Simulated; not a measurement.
Al18As17Se (cell with a defect)

The calculation's input:

```
crystal:
  lattice:
    - [0.0, -7.0003498325, -6.6411715134]
    - [-6.0624807904, 3.5001749163, -6.6411715134]
    - [6.0624807904, 3.5001749163, -6.6411715134]
  atoms:
    - { symbol: Al, position: [0.4354721416, 0.4373958684, 0.1126529798], spin: 0.2 }
    - { symbol: Al, position: [0.1108794043, 0.777546071, 0.1108794043] }
    - { symbol: Al, position: [0.4442127377, 0.1108794043, 0.4442127377] }
    - { symbol: Al, position: [0.4442127377, 0.777546071, 0.777546071] }
    - { symbol: Al, position: [0.1108794043, 0.4442127377, 0.4442127377] }
    - { symbol: Al, position: [0.777546071, 0.1108794043, 0.1108794043] }
    - { symbol: Al, position: [0.777546071, 0.777546071, 0.4442127377] }
    - { symbol: Al, position: [0.1108794043, 0.1108794043, 0.777546071] }
    - { symbol: Al, position: [0.777546071, 0.4442127377, 0.777546071] }
    - { symbol: Al, position: [0.3859410907, 0.0575793033, 0.0635794039], spin: 0.2 }
    - { symbol: Al, position: [0.0514864793, 0.3847114901, 0.0497288217], spin: 0.2 }
    - { symbol: Al, position: [0.3886571821, 0.7219905154, 0.3886571821] }
    - { symbol: Al, position: [0.3929603142, 0.3796944567, 0.7275352236], spin: 0.2 }
    - { symbol: Al, position: [0.0553238488, 0.0553238488, 0.3886571821] }
    - { symbol: Al, position: [0.7219905154, 0.7219905154, 0.0553238488] }
    - { symbol: Al, position: [0.7219905154, 0.3886571821, 0.3886571821] }
    - { symbol: Al, position: [0.0553238488, 0.7219905154, 0.7219905154] }
    - { symbol: Al, position: [0.7219905154, 0.0553238488, 0.7219905154] }
    - { symbol: Se, position: [0.3123657001, 0.3184641327, 0.9920815545], spin: 0.2 }
    - { symbol: As, position: [0.9860094846, 0.6526761512, 0.9860094846] }
    - { symbol: As, position: [0.3193428179, 0.9860094846, 0.3193428179] }
    - { symbol: As, position: [0.3193428179, 0.6526761512, 0.6526761512] }
    - { symbol: As, position: [0.9860094846, 0.3193428179, 0.3193428179] }
    - { symbol: As, position: [0.6526761512, 0.9860094846, 0.9860094846] }
    - { symbol: As, position: [0.6526761512, 0.6526761512, 0.3193428179] }
    - { symbol: As, position: [0.9860094846, 0.9860094846, 0.6526761512] }
    - { symbol: As, position: [0.6526761512, 0.3193428179, 0.6526761512] }
    - { symbol: As, position: [0.2637872623, 0.930453929, 0.930453929] }
    - { symbol: As, position: [0.930453929, 0.2637872623, 0.930453929] }
    - { symbol: As, position: [0.2637872623, 0.5971205957, 0.2637872623] }
    - { symbol: As, position: [0.2637872623, 0.2637872623, 0.5971205957] }
    - { symbol: As, position: [0.930453929, 0.930453929, 0.2637872623] }
    - { symbol: As, position: [0.5971205957, 0.5971205957, 0.930453929] }
    - { symbol: As, position: [0.5971205957, 0.2637872623, 0.2637872623] }
    - { symbol: As, position: [0.930453929, 0.5971205957, 0.5971205957] }
    - { symbol: As, position: [0.5971205957, 0.930453929, 0.5971205957] }
  host:
    lattice:
      - [4.0416538602, 0.0, 0.0]
      - [-2.0208269301, 3.5001749163, 0.0]
      - [0.0, 0.0, 6.6411715134]
    atoms:
      - { symbol: Al, position: [0.3333333333, 0.6666666667, 0.0006951204] }
      - { symbol: Al, position: [0.6666666667, 0.3333333333, 0.5006951204] }
      - { symbol: As, position: [0.3333333333, 0.6666666667, 0.3753048796] }
      - { symbol: As, position: [0.6666666667, 0.3333333333, 0.8753048796] }
basis:
  ecutwfc: 420
  xc_grid: 2
kpoints:
  mp_grid: { grid: [2, 2, 2], shift: [0.5, 0.5, 0.5] }
hamiltonian:
  xc: pbe
scf:
  occupations: { method: gaussian, width: 0.01 }
output:
  forces: true
  stress: false
  eigenvalues: true
  populations: true
  charged_corrections:
    defect_position: [0.31934282, 0.31934282, 0.98600948]
    epsilon: [[11.2462, 0.0, 0.0], [0.0, 11.2462, 0.0], [0.0, 0.0, 12.0316]]
  write_density: true
  write_potential: true
  elf: true
  volumetric_format: npy
magnetization:
  spin_polarized: true
relax:
  adjacent_minimum: "off"
  f_tol: 0.025
  max_steps: 45
```

Command:

```sh
dft run input.yaml --threads 4 --pin off --max-ram 10240MiB --backend cpu --events-out ev --progress --plain --runs-dir out
```

The fields are those of the run's last geometry, not of the input's.

Spin-polarised.

Theory: DFT PBE, scalar-relativistic, plane waves, PAW.

In a PAW calculation such maps are meaningful between the atoms, not at the nuclei.

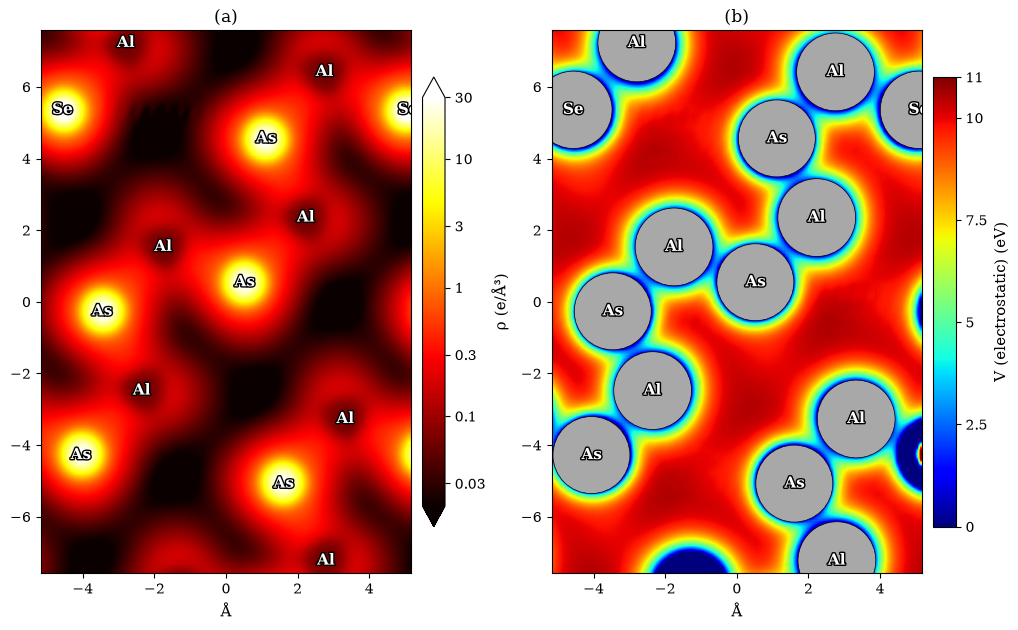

Figure 1. (a) valence charge density (pseudo); (b) electrostatic potential (local pseudopotential plus Hartree) felt by an electron on the (11̄0) plane of the calculation cell. Grey discs cover the atomic cores in the potential map.

What does the map show?

- The section cuts through Al, Se and As sites.
- Al–As (2.46 Å): ρ is about 0.48 e/Å³ halfway.
- Al–Se (2.57 Å): the density is about 0.4 e/Å³ at the midpoint.
- Al–As (2.50 Å): ρ at the midpoint is about 0.45 e/Å³.
- Between the atoms the lowest density in this plane is 0.01 e/Å³.
- Outside the cores the potential energy rises away from the atoms and is highest about 2.4 Å from the nearest atoms; its zero is arbitrary.

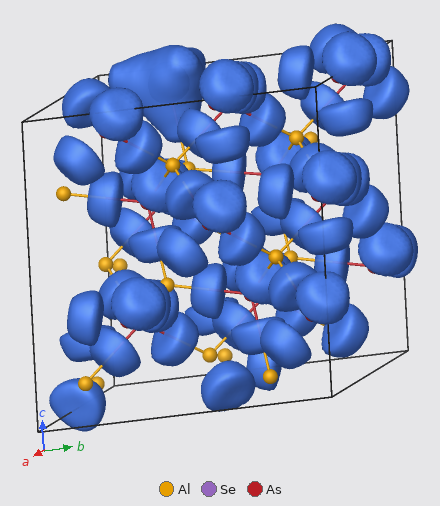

Figure 2. Isosurface of the ELF at 0.7 (blue), seen slightly off an axis. Core shells and regions of very low density are left out. Sticks mark near contacts.

What do the ELF domains correspond to?

The ELF exceeds this value in 68 regions between bonded Al–As atoms and one region on Se in which the atom's valence shell and bonds are merged, counted in one cell of 36 atoms. Any copies at cell faces, edges or corners count once.


Al–As (2.45 Å): the ELF peaks at about 0.90 between the atoms. Al–Se (2.56 Å): the ELF peaks at about 0.85 between the atoms.

Metal or insulator at this level of theory?

It has no gap at the Fermi level at this level of theory.

Timing: the PBE relaxation behind this (36 atoms in its input) took 86 s of wall time on 4 threads of AMD EPYC 9R45 (Zen 5), with a peak memory of 3.6 GiB. The machine was shared, so the time is rough. The program was a development build.
